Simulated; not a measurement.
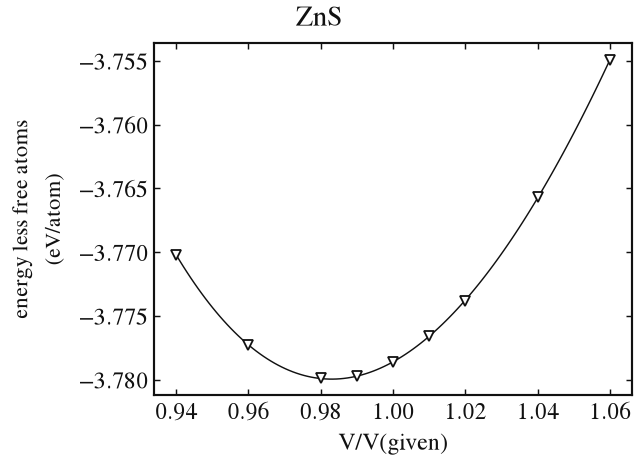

Plotted: energy less free atoms against V/V(given) for ZnS, space group P6_3mc (No. 186).

The given structure:
```yaml
crystal:
  lattice:
    - [3.81100, 0.00000, 0.00000]
    - [-1.90550, 3.30042, 0.00000]
    - [0.00000, 0.00000, 6.23400]
  atoms:
    - { symbol: Zn, position: [0.33333, 0.66667, 0.00000] }
    - { symbol: Zn, position: [0.66667, 0.33333, 0.50000] }
    - { symbol: S, position: [0.33333, 0.66667, 0.38500] }
    - { symbol: S, position: [0.66667, 0.33333, 0.88500] }
```

Calculation: periodic Kohn-Sham DFT of a crystal at fixed atoms, scaled to the stated factor times the given cell; pressure positive in compression, energy less spherical unpolarised free atoms. Level: PBEsol.

```tsv
setting	value
method	all-electron LAPW
relativity	scalar
k mesh	8×8×5
occupations	Fermi–Dirac
smearing width	0.03 eV
basis error target	1 (meV/atom)
nucleus	Gaussian
```

V(given) is 19.60 Å³/atom.

From this curve and the settings, what does the calculation give for the pressure at the same points?

The pressure falls from 3.882 GPa at V/V(given) 0.94 to −4.982 GPa at 1.06, and changes sign near 0.98.

```json
{"V/V(given)": "0.94", "pressure (GPa)": "3.882"}
{"V/V(given)": "0.96", "pressure (GPa)": "1.966"}
{"V/V(given)": "0.98", "pressure (GPa)": "0.253"}
{"V/V(given)": "0.99", "pressure (GPa)": "-0.535"}
{"V/V(given)": "1.00", "pressure (GPa)": "-1.281"}
{"V/V(given)": "1.01", "pressure (GPa)": "-1.986"}
{"V/V(given)": "1.02", "pressure (GPa)": "-2.654"}
{"V/V(given)": "1.04", "pressure (GPa)": "-3.883"}
{"V/V(given)": "1.06", "pressure (GPa)": "-4.982"}
```

Note: the atomic fractions, and in a volume scan the shape, are frozen while scaling, which makes layered, chain and framework solids too stiff.

Cost: 9 timed runs behind this (inputs of 4 atoms) needed 15 to 27 s of wall time each (median 15 s), on one thread of AMD EPYC 9R45 (Zen 5). Launch command: `dft run input.yaml --threads 1 --pin off --max-ram 6144MiB --backend cpu --events-out ev --progress --plain --runs-dir out`. The hosts were shared, so the times are rough. The program was a development build.
